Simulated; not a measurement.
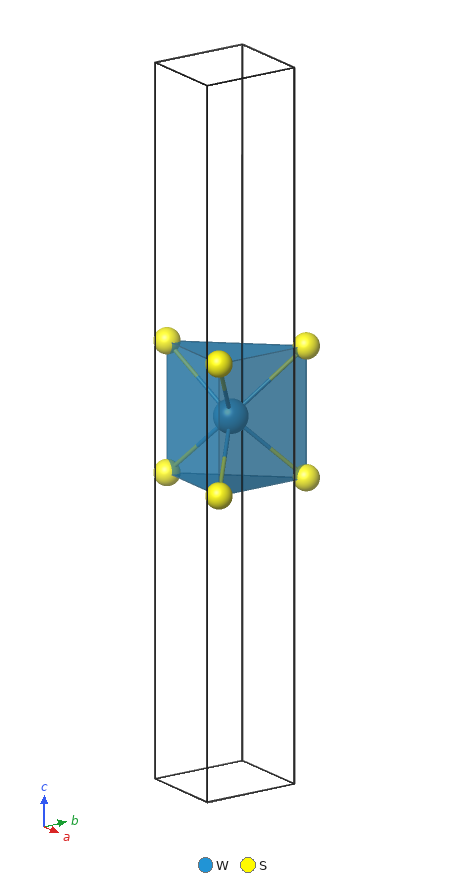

Structure drawing (polyhedral), viewed slightly off an axis. The frame is the simulation cell; atoms at its boundary are shown with their periodic copies. Some neighbours outside the box are added. Cell: a = 3.187 Å, b = 3.064 Å, c = 16.951 Å, α = 90.00°, β = 90.00°, γ = 116.19°.

Notes on the structure:

- This is WS$_{2}$.
- Cell content 1 W, 2 S; Z = 1.
- The polyhedra are WS6 trigonal prisms; they share edges.
- The neighbours of W are six S in a trigonal prismatic arrangement at about 2.4 to 2.5 Å. Around each S lie three W in a trigonal pyramidal arrangement at about 2.4 to 2.5 Å. Some metal-metal contacts may not be counted.
- The contacts within bonding distance build WS2 layers parallel to (001).

Its origin is a structure listed in the Materials Project. The cell was then strained or its atoms displaced on purpose. It was the input of a calculation with the program.

Time and hardware: the r2SCAN single point behind this (3 atoms in its input) needed 4.1 s of wall time on one thread of AMD EPYC 9R45 (Zen 5), with a peak memory of 0.54 GiB. The host was shared, and the program was a development build.
